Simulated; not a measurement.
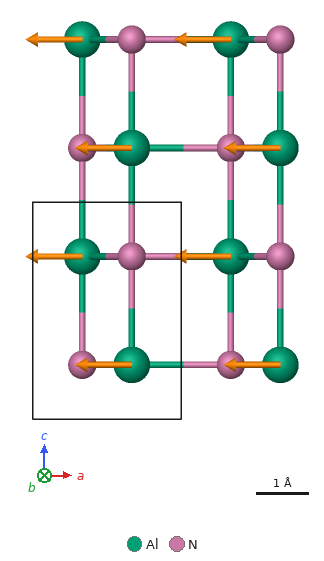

Energy scan for crystalline AlN (P6_3/mmc), in which the whole Al sublattice is shifted rigidly, towards the nearest copy of atom 4 (N) at 1.912 Å, all else fixed. The picture shows the reference cell. The orange arrows give the direction of positive displacement. Style: ball-and-stick. Shown: the cell of the calculation, repeated 2 × 2 × 2 with one cell outlined, along the b axis.

All numbers below come from DFT PBEsol, scalar-relativistic, plane waves, PAW. (plane-wave cutoff 420 eV; k-point mesh 12 × 12 × 6; occupations gaussian; smearing width 0.05 eV; no spin polarisation). Energies (free energies at the smearing named) are counted from the cell as listed in its source, which wasn't relaxed.

Input file:
```yaml
crystal:
  lattice:
    - [3.3121157418, 0.0, 0.0]
    - [-1.6560578709, 2.8683763727, 0.0]
    - [0.0, 0.0, 4.187563]
  atoms:
    - { symbol: Al, position: [0.3333333333, 0.6666666667, 0.75] }
    - { symbol: Al, position: [0.6666666667, 0.3333333333, 0.25] }
    - { symbol: "N", position: [0.3333333333, 0.6666666667, 0.25] }
    - { symbol: "N", position: [0.6666666667, 0.3333333333, 0.75] }
basis:
  ecutwfc: 420
kpoints:
  mp_grid: { grid: [12, 12, 6] }
hamiltonian:
  xc: pbesol
scf:
  occupations: { method: gaussian, width: 0.05 }
output:
  forces: true
  stress: true
  eigenvalues: true
```

Launched with:
```bash
dft run input.yaml --threads 1 --pin off --max-ram 2560MiB --backend cpu --events-out ev --progress --plain --runs-dir out
```

Question: What energies does the calculation give (the displacement: −0.1000, −0.0750, −0.0500, −0.0250, 0.0000, 0.0125, 0.0250, 0.0375, 0.0500, 0.0625, 0.0750, 0.0875, 0.1000 Å)?

Answer:
```tsv
displacement (Å)	E − E(ref) (meV/cell)
−0.1000	150.2
−0.0750	84.1
−0.0500	37.2
−0.0250	9.3
0.0000	0.0
0.0125	2.3
0.0250	9.3
0.0375	20.9
0.0500	37.2
0.0625	58.3
0.0750	84.1
0.0875	114.7
0.1000	150.2
```

Points that are alike by symmetry were computed once.

Of the computed points the lowest is at the displacement 0.00 Å, 0.0 meV/cell. The curvature at zero is about 30 eV/Å² per cell. The well is symmetric. At the highest point the shortest interatomic distance is 1.81 Å, against 1.91 Å in the reference. The distortion takes the space group from P6_3/mmc to Amm2.

Time and hardware: 9 of the runs behind this (PBEsol single point; inputs of 4 atoms) took 2 to 10 s of wall time each (median 7 s), on one thread of Arm Neoverse V2. The hosts were shared, so the times are rough. The program was a development build.
